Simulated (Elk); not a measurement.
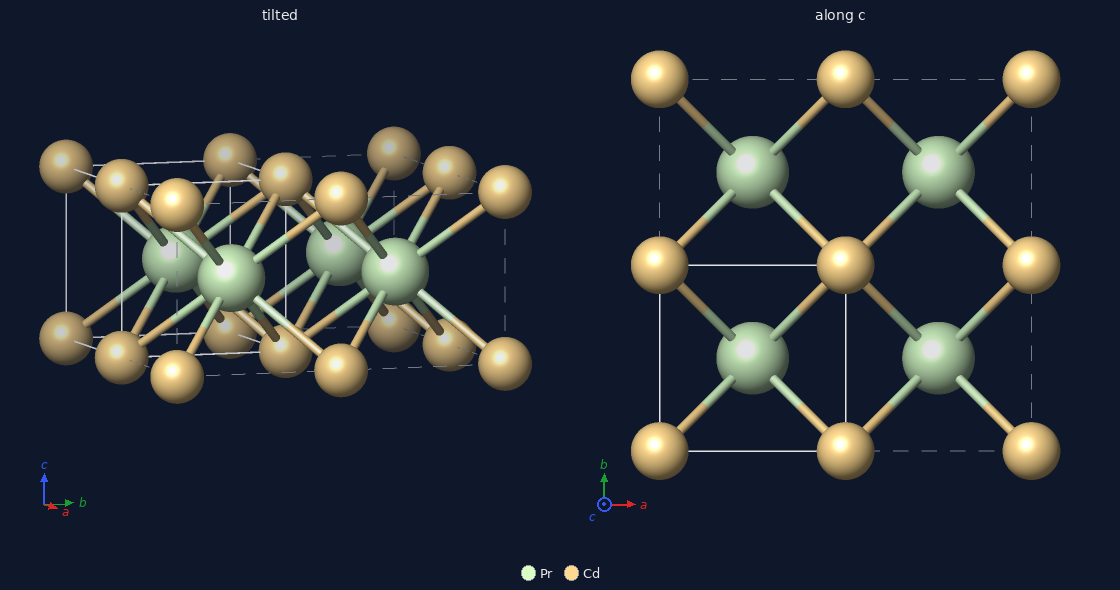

The image is a ball-and-stick drawing of a crystal, viewed slightly off an axis and along the c axis. The structure is repeated 2×2×1 times; solid lines mark one conventional unit cell.

- It has the composition PrCd.
- The symmetry is that of Pm-3m (No. 221), on a primitive cubic lattice.
- In terms of structure types, this is caesium chloride (CsCl, B2) type.
- Cell content 1 Pr, 1 Cd; Z = 1.
- The coordination shell of Pr holds eight Cd in a cubic arrangement. The coordination shell of Cd holds eight Pr in a cubic arrangement.
- The bonds build a three-dimensional framework.

The cell started as a structure as deposited in the Crystallography Open Database. Earlier steps of the study may have refined or changed the cell and positions. A calculation with Elk used it as input.

The Elk run behind this (2 atoms in its input) took 12 min (wall time) on one thread (processor not recorded).
